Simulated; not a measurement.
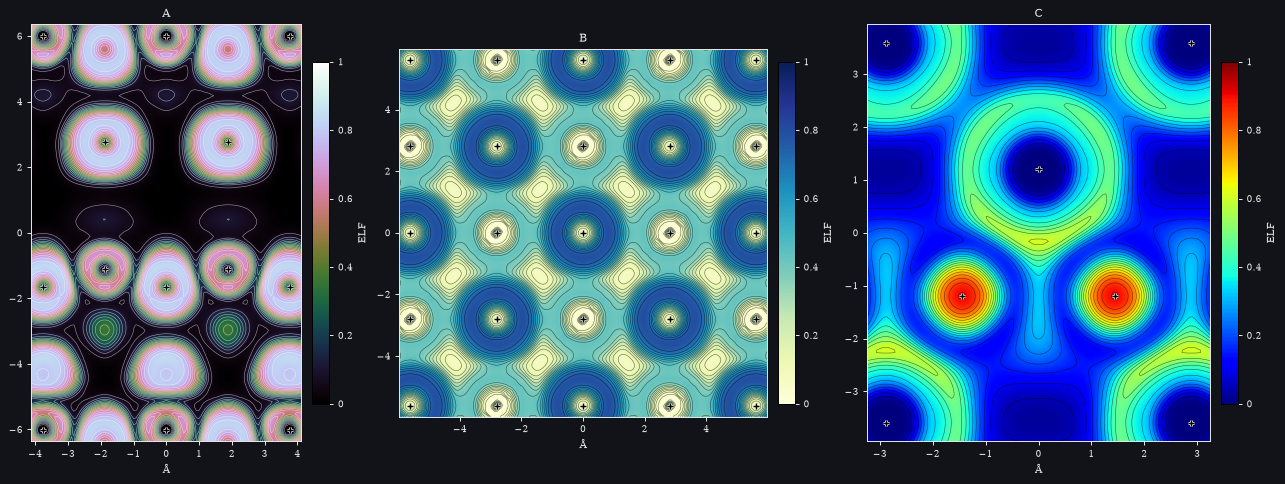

The electron localisation function of 3 systems, each on a plane through atoms (crosses mark nuclei in the plane).

Level of theory: Kohn-Sham DFT of a periodic cell, PBE, built-in PAW.

System 1: GeSe, the (010) plane of the conventional cell. Space group Fm-3m; a cell that goes back to a database of computed crystals (as listed there, or changed since), not necessarily the ambient phase.

```
Se Ge
1.0
     5.61691    0.00000    0.00000
     0.00000    5.61691    0.00000
     0.00000    0.00000    5.61691
Se Ge
4 4
Cartesian
  2.8085 0.0000 0.0000
  0.0000 2.8085 0.0000
  0.0000 0.0000 2.8085
  2.8085 2.8085 2.8085
  0.0000 0.0000 0.0000
  2.8085 2.8085 0.0000
  2.8085 0.0000 2.8085
  0.0000 2.8085 2.8085
```

System 2: TiO2, the (101̄) plane of the conventional cell. Space group C2/m; a cell that goes back to a database of computed crystals (as listed there, or changed since), not necessarily the ambient phase; not relaxed (largest force 1.9 eV/Å); computed pressure about 8 GPa in this cell.

System 3: MnSb, the (110) plane of the conventional cell. Space group P6₃/mmc; computed pressure about −3 GPa in this cell; spin-polarised.

```
Sb Mn
1.0
     4.15000    0.00000    0.00000
    -2.07500    3.59401    0.00000
     0.00000    0.00000    5.78000
Sb Mn
2 2
Direct
  0.66667 0.33333 0.75000
  0.33333 0.66667 0.25000
  0.00000 0.00000 0.50000
  0.00000 0.00000 0.00000
```

Which map belongs to which system?

Panel A is system 2, TiO2: the plane holds Ti and O. Panel B is system 1, GeSe: the plane holds Se and Ge. Ge–Se (2.81 Å): the ELF is about 0.50 at the midpoint. Panel C is system 3, MnSb: the plane holds Sb and Mn. Mn–Sb (2.80 Å): the ELF reaches about 0.55 near the midpoint.

Run times: 3 timed runs behind this (PBE single point; inputs of 2 to 12 atoms) took 0.91 to 8.9 s of wall time each, on 2 to 4 threads of Arm Neoverse V2. Launch command of the longest: `dft run input.yaml --threads 2 --pin off --max-ram 5632MiB --backend cpu --events-out ev --progress --plain --runs-dir out`. The hosts were shared, and the program was a development build.
